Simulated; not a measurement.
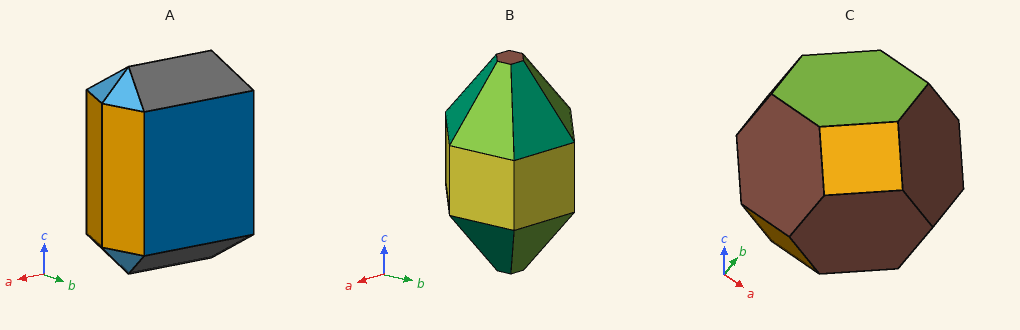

Crystal habits computed by the BFDH rule (growth rate of a face proportional to 1/d, systematic absences taken into account). This is a geometric estimate, not an energy calculation. Forms under 0.4 % of the area are left out. Forms are taken in the Laue class: a face and its opposite count as one form.

1. Te: space group P3_121 (No. 152), a = 4.319 Å, b = 4.319 Å, c = 5.950 Å, α = 90.00°, β = 90.00°, γ = 120.00°; the end point of a relaxation with the program, DFT PBEsol, scalar-relativistic, plane waves, PAW
2. Rh: space group Cmcm (No. 63), a = 2.684 Å, b = 8.155 Å, c = 2.704 Å, α = 90.00°, β = 90.00°, γ = 90.00°; coordinates from a relaxation with DFT PBE, scalar-relativistic, plane waves, PAW; the starting structure was generated, so it need not be a known form of this composition
3. Ru: space group R-3m (No. 166), a = 6.626 Å, b = 6.626 Å, c = 17.462 Å, α = 90.00°, β = 90.00°, γ = 120.00°; the geometry relaxed with DFT r2SCAN, scalar-relativistic, plane waves, PAW; the starting structure was generated, so it need not be a known form of this composition

> Match each shape to its cell.

1 is B (20 faces; forms {100}, {101}, {011}, {003}); 2 is A (18 faces; forms {020}, {110}, {021}, {111}); 3 is C (14 faces; forms {101}, {012}, {003}).

Wall-clock times: PBEsol cell relaxation (3 atoms), 74 s on one thread; PBE cell relaxation (2 atoms), 2.6 min on one thread; r2SCAN cell relaxation (12 atoms), 4.2 min on 4 threads. The processor wasn't recorded. The times give a sense of scale, and aren't a controlled comparison. The program was a development build.
